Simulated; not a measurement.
A periodic structure is given below.

```cif
data_structure
_symmetry_space_group_name_H-M 'P 1'
_symmetry_Int_Tables_number 1
_cell_length_a 3.5262
_cell_length_b 3.5262
_cell_length_c 3.5262
_cell_angle_alpha 90.000
_cell_angle_beta 90.000
_cell_angle_gamma 90.000
_cell_volume 43.84
loop_
_atom_site_label
_atom_site_type_symbol
_atom_site_fract_x
_atom_site_fract_y
_atom_site_fract_z
_atom_site_occupancy
C1 C 0.50000 0.00000 0.50000 1
C2 C 0.25000 0.25000 0.25000 1
C3 C 0.50000 0.50000 0.00000 1
C4 C 0.25000 0.75000 0.75000 1
C5 C 0.00000 0.00000 0.00000 1
C6 C 0.75000 0.25000 0.75000 1
C7 C 0.00000 0.50000 0.50000 1
C8 C 0.75000 0.75000 0.25000 1
```

> Say what kind of structure these coordinates give.

The element is carbon. The structure has Fd-3m (No. 227) symmetry and a face-centred cubic lattice. The structure is of the kind named diamond. The cell holds eight atoms. The coordination shell of C holds four C in a tetrahedral arrangement at 1.53 Å. The bonds build a three-dimensional framework.

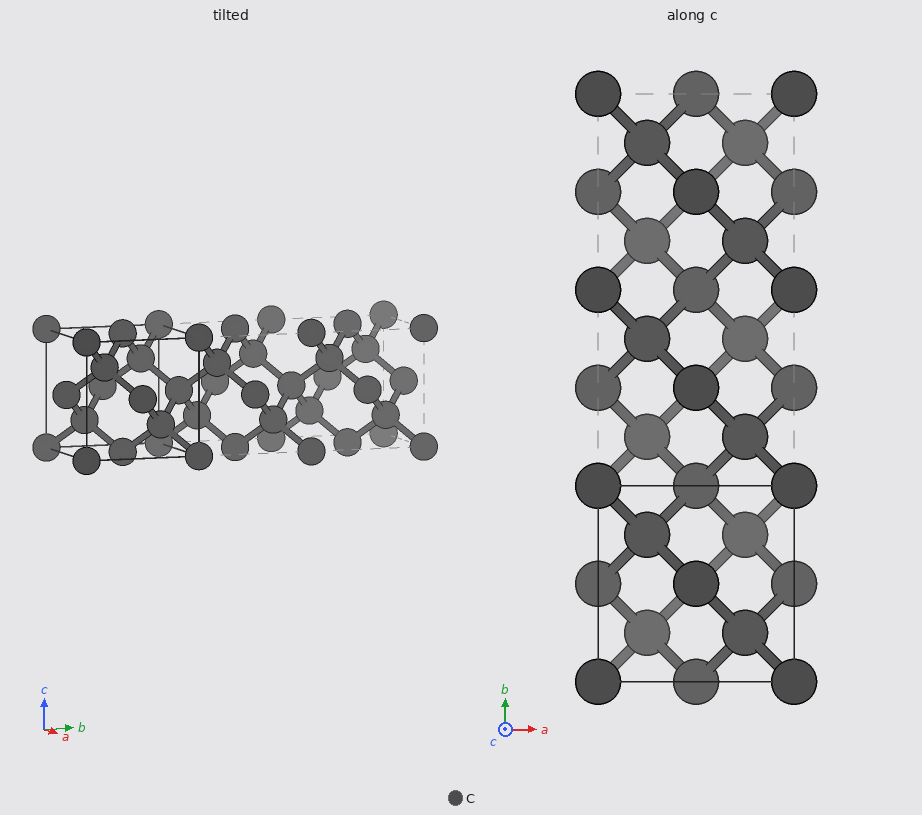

Ball-and-stick drawing of the structure, looking slightly off an axis and along the c axis. The structure is repeated 1×3×1 times; solid lines mark one conventional unit cell. Colours: carbon dark grey.

The model was built from a structure as deposited in the Crystallography Open Database. The cell was then strained or its atoms displaced on purpose. It was the input of a calculation with the program.

Cost: the PBEsol phonon run behind this took 18 s of wall time on one thread of Intel Xeon Platinum 8488C (Sapphire Rapids), with a peak memory of 0.49 GiB. Command: `dft run input.yaml --threads 1 --pin off --max-ram 3072MiB --backend cpu --events-out ev --progress --plain --runs-dir out`. The host was shared with other jobs. The program was a development build.
